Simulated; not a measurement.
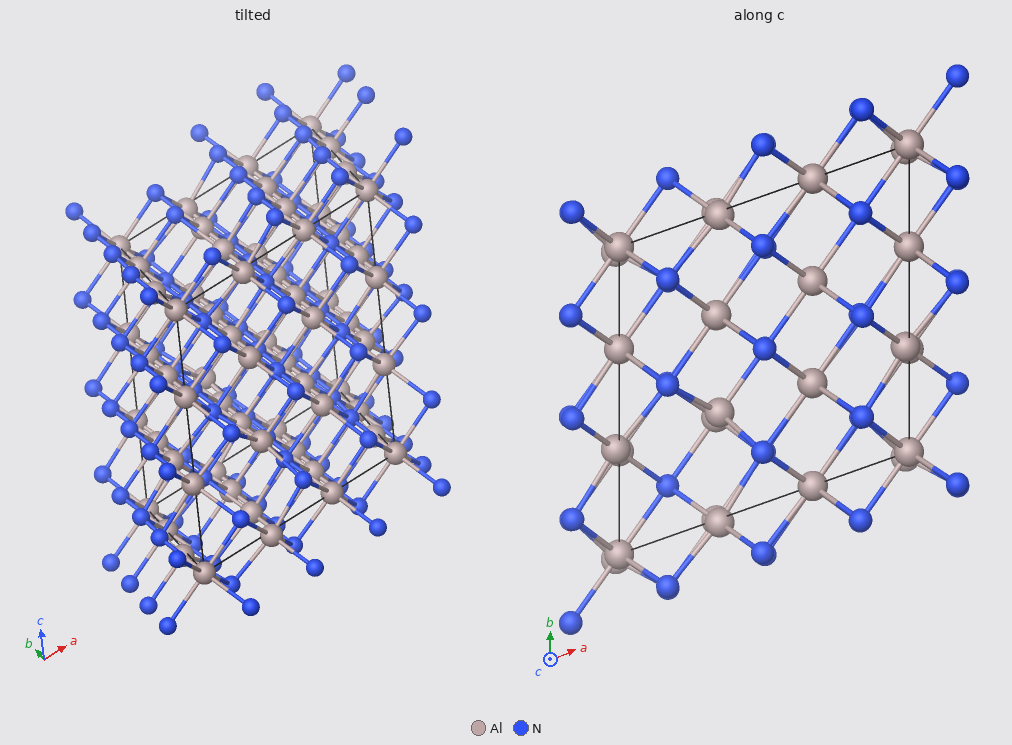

Drawn in the ball-and-stick manner and seen slightly off an axis and along the c axis. Atoms at the boundary of the simulation cell (the box) are drawn once for each face, edge or corner they touch. Some atoms of the next cells are drawn as well.

Unit-cell dimensions: a = 8.35 Å, b = 8.35 Å, c = 8.35 Å, α = 60.00°, β = 60.00°, γ = 60.00°.

Sticks mark Al–N up to 2.47 Å (cut-off distances).

The composition is Al₂₇N₂₆.

Which of the Bravais lattices applies?

Answer. Face-centred cubic.

What are the neighbours of N?

Answer. Each N has six Al in a distorted octahedral arrangement at about 1.9 to 2.0 Å.

What is the topology of the bonding, in broad terms?

Answer. The bonds build a three-dimensional framework.

Its origin is an entry, possibly a prediction, of the Crystallography Open Database, repeated into a supercell with a point defect put in. The atoms were relaxed in a fixed cell with the program, DFT, PBE, plane-wave PAW, scalar-relativistic.

At this level of theory the cell isn't at rest (compressed, at 42 GPa), so its distances can differ from those at equilibrium, the more so the softer the solid.

The run behind this (53 atoms in its input) took 3 min of wall time on one thread of Arm Neoverse V2, with a peak memory of 0.9 GiB. Command: `dft run input.yaml --threads 1 --pin off --max-ram 3072MiB --backend cpu --events-out ev --progress --plain --runs-dir out`. The host was shared with other jobs. The program was a development build.
